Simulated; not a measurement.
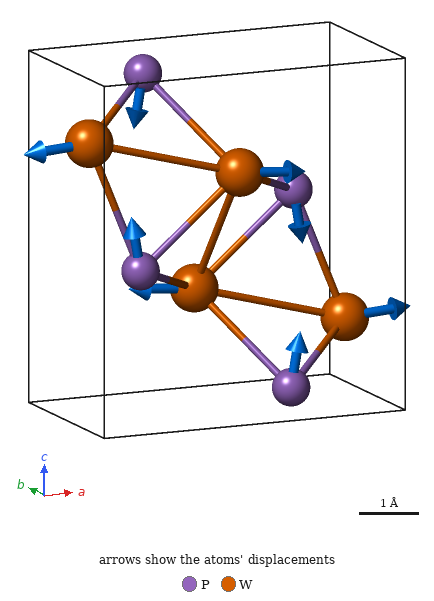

One vibrational mode of crystalline PW at the zone centre. The blue arrows are the displacements of the atoms (eigenvector over the root of the mass), of arbitrary overall length and sign. A ball-and-stick model of the cell of the calculation, seen slightly off an axis.

Level of theory: DFT LDA, scalar-relativistic, plane waves, PAW. Set-up: plane-wave cutoff 420 eV; k-point mesh 6 × 12 × 6; occupations fermi dirac; smearing width 0.15 eV; no spin polarisation.

The frequencies depend somewhat on the k-mesh and the smearing.

### Describe the mode and give its frequency.

This is the B₂g mode at 19.6 meV, optical level 6 of 21, counted from below, Raman-active by symmetry. Atoms of one kind move against one another, with no net shift of any sublattice; the kinetic energy is shared as W 90 %, P 10 %.

Cost: the LDA phonon run behind this needed 8.9 min on 2 threads of Intel Xeon at 2.5 GHz (Skylake/Cascade Lake), with a peak memory of 2.4 GiB. The host was shared with other jobs. The program was a development build.
